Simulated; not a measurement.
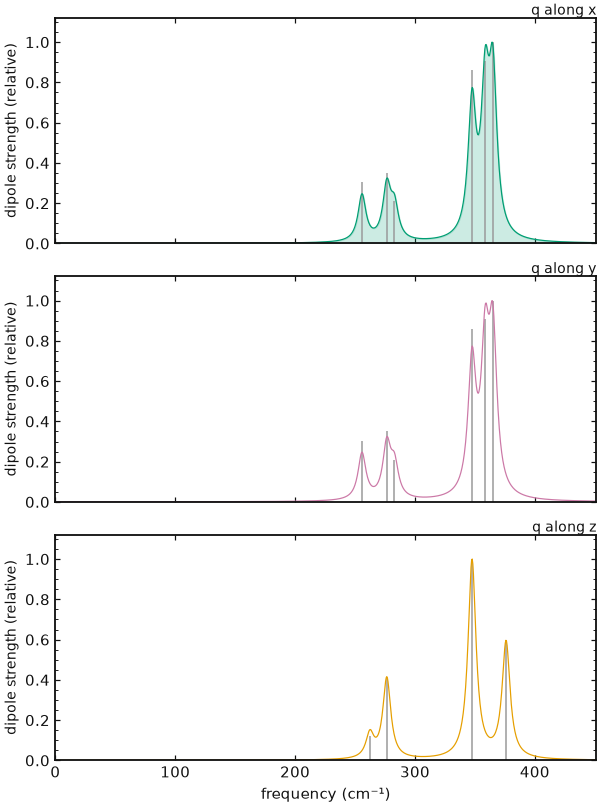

The figure shows the polar optical modes, transverse and longitudinal, for each direction of approach to the zone centre for Ga₂AsP, space group R3m (No. 160). Lines are broadened by Lorentzians of 8 cm⁻¹ full width; each panel is scaled to its strongest line.

Structure:
```
CELL_PARAMETERS angstrom
1.94286 1.12171 6.34961
-1.94286 1.12171 6.34961
0.00000 -2.24342 6.34961
ATOMIC_POSITIONS crystal
Ga 0.99756 0.99756 0.99756
Ga 0.50252 0.50252 0.50252
P 0.62511 0.62511 0.62511
As 0.12480 0.12480 0.12480
```

How it was computed, with an electronic-structure code: optical phonons of an insulator on the approach to the zone centre along x, y and z with the field of polar modes, imaginary frequencies are negative, field response on a mesh refined by the program; plane waves with PAW datasets. Level: LDA, no spin polarisation.

| setting | value |
| --- | --- |
| wave cutoff | 420 eV |
| k mesh | 12×12×12 |
| occupations | fixed |
| pressure | 0 GPa |

Where do the polar lines stronger than 2 % of the strongest lie for each direction?

Along x the polar lines lie at 255.8, 276.5, 282.9, 347.6, 358.6, 365.0 cm⁻¹; along y the polar lines lie at 255.8, 276.5, 282.9, 347.6, 358.6, 365.0 cm⁻¹; along z the polar lines lie at 262.4, 276.5, 347.6, 376.0 cm⁻¹.

Caveats: field response not converged on the k mesh.

Timing: the LDA phonon run behind this took 12 min of wall time on 2 threads of Intel Xeon 6975P-C (Granite Rapids), with a peak memory of 4.2 GiB. Command: `dft run input.yaml --threads 2 --pin off --max-ram 6144MiB --backend cpu --events-out ev --progress --plain --runs-dir out`. The host was shared, so the time is rough. The program was a development build.
